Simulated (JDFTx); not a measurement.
# Geometry relaxation, with input and output: BN (part 1 of 2)

The run: geometry relaxation of BN (F-43m, 2 atoms in the cell). Method and program: Kohn-Sham DFT of a periodic cell, PBEsol, PseudoDojo-SR-PBEsol-0.4.1-standard, no spin polarisation (JDFTx 1.7.0 (patched build)).

The structure derives from a Materials Project entry.

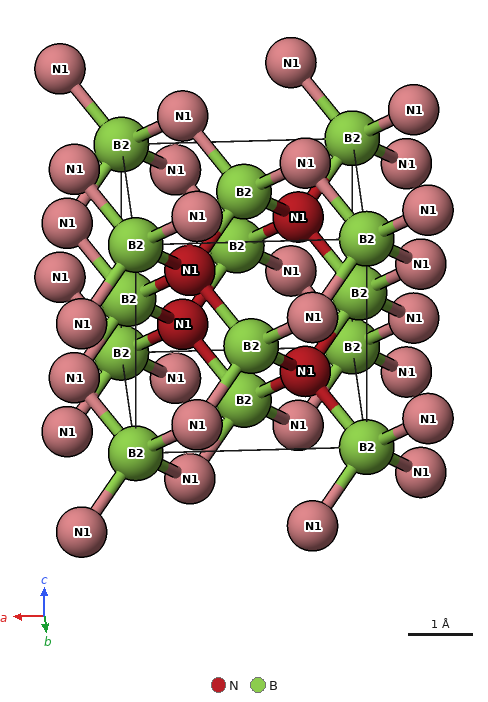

Fig. 1: The starting structure (ball-and-stick view of the cell 4 times as large as that of the calculation, set on its symmetry axes, seen at an oblique angle; neighbours outside the cell are drawn fainter; atoms are numbered from 1 in the order of the input).

### The input
```
lattice Face-Centered Cubic 6.8521507073
coords-type Lattice
ion N      0.2500000000     0.2500000000     0.2500000000 1
ion B      0.0000000000     0.0000000000     0.0000000000 1

ion-species pseudo/N.upf
ion-species pseudo/B.upf
elec-cutoff 42 336
elec-ex-corr gga-PBEsol
kpoint-folding 13 13 13
elec-smearing Fermi 0.0018374661
elec-n-bands 9
electronic-SCF nIterations 100 energyDiffThreshold 1e-10
electronic-minimize nIterations 30 energyDiffThreshold 1e-7
forces-output-coords Cartesian
lattice-minimize nIterations 30 energyDiffThreshold 1e-7

dump-name run.$VAR
dump End Ecomponents EigStats BandEigs Kpoints Forces Stress ElecDensity Dtot KEdensity
```

Machine: 1 thread of Intel Xeon (Sapphire Rapids), 16 GiB of memory available, shared host.

Launch command:
```bash
jdftx -c 1 -i BN.in -o BN.out
```

### The program's output
```
*************** JDFTx 1.7.0 (patched build) ***************

Input parsed successfully to the following command list (including defaults):
[... the input with its defaults ...]

---------- Setting up symmetries ----------

Found 48 point-group symmetries of the bravais lattice
Found 24 space-group symmetries with basis
Applied RMS atom displacement 0 bohrs to make symmetries exact.

---------- Initializing the Grid ----------
R =
[            0      3.42608      3.42608  ]
[      3.42608            0      3.42608  ]
[      3.42608      3.42608            0  ]
unit cell volume = 80.4305
G =
[  -0.916965   0.916965   0.916965  ]
[   0.916965  -0.916965   0.916965  ]
[   0.916965   0.916965  -0.916965  ]
Minimum fftbox size, Smin = [  40  40  40  ]
Chosen fftbox size, S = [  40  40  40  ]

---------- Initializing tighter grid for wavefunction operations ----------
R =
[            0      3.42608      3.42608  ]
[      3.42608            0      3.42608  ]
[      3.42608      3.42608            0  ]
unit cell volume = 80.4305
G =
[  -0.916965   0.916965   0.916965  ]
[   0.916965  -0.916965   0.916965  ]
[   0.916965   0.916965  -0.916965  ]
Minimum fftbox size, Smin = [  32  32  32  ]
Chosen fftbox size, S = [  32  32  32  ]

---------- Exchange Correlation functional ----------
Initalized PBEsol GGA exchange.
Initalized PBEsol GGA correlation.

---------- Setting up pseudopotentials ----------
Width of ionic core gaussian charges (only for fluid interactions / plotting) set to 0

Reading pseudopotential file 'pseudo/N.upf':
  'N' pseudopotential, 'PBESOL' functional
  Generated using ONCVPSP code by D. R. Hamann
  5 valence electrons, 2 orbitals, 4 projectors, 1001 radial grid points, with lMax = 1
    2S    l: 0   occupation:  2.0   eigenvalue: -0.678237
    2P    l: 1   occupation:  3.0   eigenvalue: -0.258576
  Core radius for overlap checks: 1.31 bohrs.

Reading pseudopotential file 'pseudo/B.upf':
  'B' pseudopotential, 'PBESOL' functional
  Generated using ONCVPSP code by D. R. Hamann
  3 valence electrons, 2 orbitals, 4 projectors, 1001 radial grid points, with lMax = 1
    2S    l: 0   occupation:  2.0   eigenvalue: -0.344017
    2P    l: 1   occupation:  1.0   eigenvalue: -0.130657
  Core radius for overlap checks: 1.18 bohrs.

Initialized 2 species with 2 total atoms.

Folded 1 k-points by 13x13x13 to 2197 k-points.

---------- Setting up k-points, bands, fillings ----------
Adding inversion symmetry to k-mesh for non-inversion-symmetric unit cell.
Reduced to 84 k-points under symmetry.
Computing the number of bands and number of electrons
Calculating initial fillings.
nElectrons:   8.000000   nBands: 9   nStates: 84

----- Setting up reduced wavefunction bases (one per k-point) -----
average nbasis = 1045.639 , ideal nbasis = 1045.656

---------- Setting up ewald sum ----------
Optimum gaussian width for ewald sums = 1.556064 bohr.
Real space sum over 1331 unit cells with max indices [  5  5  5  ]
Reciprocal space sum over 2197 terms with max indices [  6  6  6  ]

---------- Allocating electronic variables ----------
Initializing wave functions:  linear combination of atomic orbitals
Note: number of bands (9) exceeds available atomic orbitals (8)
N pseudo-atom occupations:   s ( 2 )  p ( 3 )
B pseudo-atom occupations:   s ( 2 )  p ( 1 )
	FillingsUpdate:  mu: +0.617117504  nElectrons: 8.000000
LCAOMinimize: Iter:   0  F: -12.8180920800688387  |grad|_K:  4.493e-03  alpha:  1.000e+00
	FillingsUpdate:  mu: +0.606568818  nElectrons: 8.000000
LCAOMinimize: Iter:   1  F: -12.8475542211806477  |grad|_K:  2.493e-04  alpha:  4.048e-01  linmin: -5.061e-01  cgtest:  6.936e-01
LCAOMinimize: Encountered beta<0, resetting CG.
[... 6 lines of inner loops ...]
LCAOMinimize: Iter:   4  F: -12.8477140867745643  |grad|_K:  4.680e-07  alpha:  4.948e-01  linmin:  2.573e-05  cgtest: -7.317e-05
	FillingsUpdate:  mu: +0.605703722  nElectrons: 8.000000
LCAOMinimize: Iter:   5  F: -12.8477140873775522  |grad|_K:  1.445e-08  alpha:  8.091e-01  linmin:  3.972e-04  cgtest: -1.783e-04
LCAOMinimize: Converged (|Delta F|<1.000000e-06 for 2 iters).

--------- Lattice Minimization ---------

-------- Electronic minimization -----------
Will mix electronic density at each iteration.
	FillingsUpdate:  mu: +0.605703722  nElectrons: 8.000000
	FillingsUpdate:  mu: +0.513915007  nElectrons: 8.000000
SCF: Cycle:  0   F: -12.894783155016521   dF: -4.707e-02   |Residual|: 4.812e-02   |deigs|: 2.069e-01
	FillingsUpdate:  mu: +0.515417153  nElectrons: 8.000000
SCF: Cycle:  1   F: -12.895121416964399   dF: -3.383e-04   |Residual|: 2.434e-02   |deigs|: 1.157e-02
	FillingsUpdate:  mu: +0.517362659  nElectrons: 8.000000
SCF: Cycle:  2   F: -12.895184320181567   dF: -6.290e-05   |Residual|: 1.986e-03   |deigs|: 4.117e-03
	FillingsUpdate:  mu: +0.517529531  nElectrons: 8.000000
SCF: Cycle:  3   F: -12.895184815413145   dF: -4.952e-07   |Residual|: 9.988e-04   |deigs|: 4.443e-04
	FillingsUpdate:  mu: +0.517643124  nElectrons: 8.000000
SCF: Cycle:  4   F: -12.895184935449242   dF: -1.200e-07   |Residual|: 7.029e-05   |deigs|: 2.236e-04
	FillingsUpdate:  mu: +0.517648570  nElectrons: 8.000000
SCF: Cycle:  5   F: -12.895184946994046   dF: -1.154e-08   |Residual|: 2.904e-05   |deigs|: 1.288e-04
	FillingsUpdate:  mu: +0.517652518  nElectrons: 8.000000
SCF: Cycle:  6   F: -12.895184949901273   dF: -2.907e-09   |Residual|: 6.421e-06   |deigs|: 1.821e-04
	FillingsUpdate:  mu: +0.517653160  nElectrons: 8.000000
SCF: Cycle:  7   F: -12.895184950497713   dF: -5.964e-10   |Residual|: 2.746e-06   |deigs|: 4.121e-05
	FillingsUpdate:  mu: +0.517652986  nElectrons: 8.000000
SCF: Cycle:  8   F: -12.895184950638029   dF: -1.403e-10   |Residual|: 1.079e-06   |deigs|: 1.262e-05
	FillingsUpdate:  mu: +0.517652964  nElectrons: 8.000000
SCF: Cycle:  9   F: -12.895184950667772   dF: -2.974e-11   |Residual|: 3.500e-07   |deigs|: 6.171e-06
	FillingsUpdate:  mu: +0.517652952  nElectrons: 8.000000
SCF: Cycle: 10   F: -12.895184950675295   dF: -7.523e-12   |Residual|: 4.069e-07   |deigs|: 1.512e-05
SCF: Converged (|Delta E|<1.000000e-10 for 2 iters).

Setting wave functions to eigenvectors of Hamiltonian
# Lattice vectors:
R =
[            0      3.42608      3.42608  ]
[      3.42608            0      3.42608  ]
[      3.42608      3.42608            0  ]
unit cell volume = 80.4305

# Strain tensor in Cartesian coordinates:
[            0            0            0  ]
[            0            0            0  ]
[            0            0            0  ]

# Stress tensor in Cartesian coordinates [Eh/a0^3]:
[  0.000196157            0            0  ]
[            0  0.000196157            0  ]
[            0            0  0.000196157  ]

# Ionic positions in lattice coordinates:
ion N   0.250000000000000   0.250000000000000   0.250000000000000 1
ion B   0.000000000000000   0.000000000000000   0.000000000000000 1

# Forces in Cartesian coordinates:
force N   0.000000000000000  -0.000000000000000   0.000000000000000 1
force B   0.000000000000000  -0.000000000000000  -0.000000000000000 1

# Energy components:
   Eewald =      -13.1304314008306182
       EH =        1.7751361464329394
     Eloc =       -5.9702648559945288
      Enl =       -1.0707180582716262
      Exc =       -4.3264059992708130
 Exc_core =        0.4768941023485273
       KE =        9.3506051149108238
-------------------------------------
     Etot =      -12.8951849506752936
       TS =        0.0000000000000013
-------------------------------------
        F =      -12.8951849506752954

LatticeMinimize: Iter:   0  F: -12.895184950675295  |grad|_K:  6.331e-03

#--- Lowdin population analysis ---
# oxidation-state N -0.317
# oxidation-state B +0.342

-------- Electronic minimization -----------
Will mix electronic density at each iteration.
	FillingsUpdate:  mu: +0.517652952  nElectrons: 8.000000
	FillingsUpdate:  mu: +0.519276962  nElectrons: 8.000000
SCF: Cycle:  0   F: -12.895221658350490   dF: -1.623e-06   |Residual|: 3.184e-04   |deigs|: 1.788e-05
	FillingsUpdate:  mu: +0.519268101  nElectrons: 8.000000
SCF: Cycle:  1   F: -12.895221756960515   dF: -9.861e-08   |Residual|: 6.444e-05   |deigs|: 4.341e-05
	FillingsUpdate:  mu: +0.519264979  nElectrons: 8.000000
SCF: Cycle:  2   F: -12.895221766373973   dF: -9.413e-09   |Residual|: 3.674e-05   |deigs|: 1.716e-05
	FillingsUpdate:  mu: +0.519261442  nElectrons: 8.000000
SCF: Cycle:  3   F: -12.895221767127113   dF: -7.531e-10   |Residual|: 9.841e-06   |deigs|: 1.024e-05
	FillingsUpdate:  mu: +0.519261565  nElectrons: 8.000000
SCF: Cycle:  4   F: -12.895221767291899   dF: -1.648e-10   |Residual|: 4.454e-06   |deigs|: 6.797e-06
	FillingsUpdate:  mu: +0.519261316  nElectrons: 8.000000
SCF: Cycle:  5   F: -12.895221767315103   dF: -2.320e-11   |Residual|: 7.705e-07   |deigs|: 6.686e-06
	FillingsUpdate:  mu: +0.519261267  nElectrons: 8.000000
SCF: Cycle:  6   F: -12.895221767317913   dF: -2.810e-12   |Residual|: 3.555e-07   |deigs|: 7.305e-06
SCF: Converged (|Delta E|<1.000000e-10 for 2 iters).

Setting wave functions to eigenvectors of Hamiltonian
# Lattice vectors:
R =
[            0      3.42317      3.42317  ]
[      3.42317            0      3.42317  ]
[      3.42317      3.42317            0  ]
unit cell volume = 80.2264

# Strain tensor in Cartesian coordinates:
[ -0.000846726            0            0  ]
[            0 -0.000846726            0  ]
[            0            0 -0.000846726  ]

# Stress tensor in Cartesian coordinates [Eh/a0^3]:
[  0.000164485            0            0  ]
[            0  0.000164485            0  ]
[            0            0  0.000164485  ]

# Ionic positions in lattice coordinates:
ion N   0.250000000000000   0.250000000000000   0.250000000000000 1
ion B  -0.000000000000000  -0.000000000000000   0.000000000000000 1

# Forces in Cartesian coordinates:
force N   0.000000000000000  -0.000000000000000   0.000000000000000 1
force B   0.000000000000000  -0.000000000000000   0.000000000000000 1

# Energy components:
   Eewald =      -13.1415587017213298
       EH =        1.7727678030198675
     Eloc =       -5.9608142736822129
      Enl =       -1.0721015331206472
      Exc =       -4.3283587043678953
 Exc_core =        0.4768941090121792
       KE =        9.3579495335421274
-------------------------------------
     Etot =      -12.8952217673179117
       TS =        0.0000000000000013
-------------------------------------
        F =      -12.8952217673179135

LatticeMinimize: Iter:   1  F: -12.895221767317913  |grad|_K:  5.295e-03  alpha:  1.000e+00  linmin: -1.000e+00

#--- Lowdin population analysis ---
# oxidation-state N -0.317
# oxidation-state B +0.342

-------- Electronic minimization -----------
Will mix electronic density at each iteration.
	FillingsUpdate:  mu: +0.519261267  nElectrons: 8.000000
	FillingsUpdate:  mu: +0.527200367  nElectrons: 8.000000
SCF: Cycle:  0   F: -12.895304894947971   dF: -3.961e-05   |Residual|: 1.535e-03   |deigs|: 4.636e-05
	FillingsUpdate:  mu: +0.527157053  nElectrons: 8.000000
SCF: Cycle:  1   F: -12.895306659696189   dF: -1.765e-06   |Residual|: 3.376e-04   |deigs|: 2.085e-04
	FillingsUpdate:  mu: +0.527140543  nElectrons: 8.000000
SCF: Cycle:  2   F: -12.895306702954567   dF: -4.326e-08   |Residual|: 1.637e-04   |deigs|: 3.644e-05
	FillingsUpdate:  mu: +0.527124572  nElectrons: 8.000000
SCF: Cycle:  3   F: -12.895306717294723   dF: -1.434e-08   |Residual|: 2.393e-05   |deigs|: 6.542e-05
	FillingsUpdate:  mu: +0.527124145  nElectrons: 8.000000
SCF: Cycle:  4   F: -12.895306717876093   dF: -5.814e-10   |Residual|: 9.289e-06   |deigs|: 4.155e-05
	FillingsUpdate:  mu: +0.527122900  nElectrons: 8.000000
SCF: Cycle:  5   F: -12.895306718041036   dF: -1.649e-10   |Residual|: 1.074e-06   |deigs|: 1.398e-04
	FillingsUpdate:  mu: +0.527122959  nElectrons: 8.000000
SCF: Cycle:  6   F: -12.895306718060056   dF: -1.902e-11   |Residual|: 1.033e-06   |deigs|: 8.048e-05
	FillingsUpdate:  mu: +0.527122875  nElectrons: 8.000000
SCF: Cycle:  7   F: -12.895306718064285   dF: -4.230e-12   |Residual|: 1.581e-07   |deigs|: 1.760e-05
SCF: Converged (|Delta E|<1.000000e-10 for 2 iters).

Setting wave functions to eigenvectors of Hamiltonian
# Lattice vectors:
R =
[            0      3.40911      3.40911  ]
[      3.40911            0      3.40911  ]
[      3.40911      3.40911            0  ]
unit cell volume = 79.2414

# Strain tensor in Cartesian coordinates:
[  -0.00495253            0            0  ]
[            0  -0.00495253            0  ]
[            0            0  -0.00495253  ]

# Stress tensor in Cartesian coordinates [Eh/a0^3]:
[  6.52869e-06            0            0  ]
[            0  6.52869e-06            0  ]
[            0            0  6.52869e-06  ]
```
